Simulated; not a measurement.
Consider this structure.

```
Te W
1.0
     3.49973    0.00000    0.00000
    -1.74986    3.03085    0.00000
     0.00000    0.00000   21.35604
Te W
6 3
Direct
  0.00000 0.00000 0.08548
  0.33333 0.66667 0.59306
  0.33333 0.66667 0.23591
  0.33333 0.66667 0.76409
  0.33333 0.66667 0.40694
  0.00000 0.00000 0.91452
  0.00000 0.00000 0.67855
  0.00000 0.00000 0.32145
  0.33333 0.66667 0.00000
```

Question: Interpret the file: composition, symmetry and coordination.

Answer: The compound is Te2W. The structure has P-6m2 (No. 187) symmetry and a primitive hexagonal lattice. One cell contains 6 Te, 3 W, 9 atoms in all. Te is linked to three W in a trigonal pyramidal arrangement at 2.72 Å. Each W is bonded to six Te in a trigonal prismatic arrangement at 2.72 Å. Not all metal-metal contacts are counted. The bonds build Te2W layers parallel to (001).

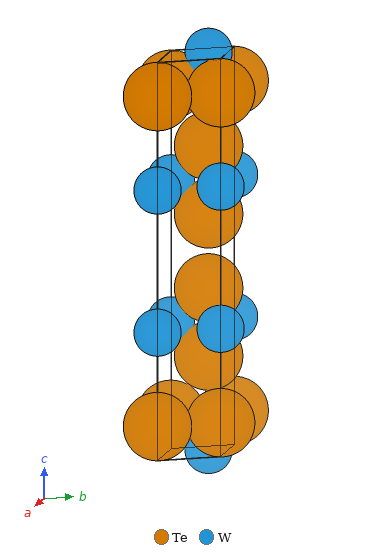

A space-filling rendering, viewed slightly off an axis. Thin lines show the conventional unit cell, with boundary atoms drawn in all their periodic places.

The structure comes from a structure listed in the Materials Project. What is shown is the relaxed result from the program, DFT PBE+D3(BJ), scalar-relativistic, plane waves, PAW.

A run of the PBE+D3(BJ) cell relaxation behind this (9 atoms in its input) took 1.7 min on 4 threads of Intel Xeon Platinum 8259CL (Skylake/Cascade Lake), with a peak memory of 1.1 GiB. Launch command: `dft run input.yaml --threads 4 --pin off --max-ram 10240MiB --backend cpu --events-out ev --progress --plain --runs-dir out`. The host was shared, and the program was a development build.
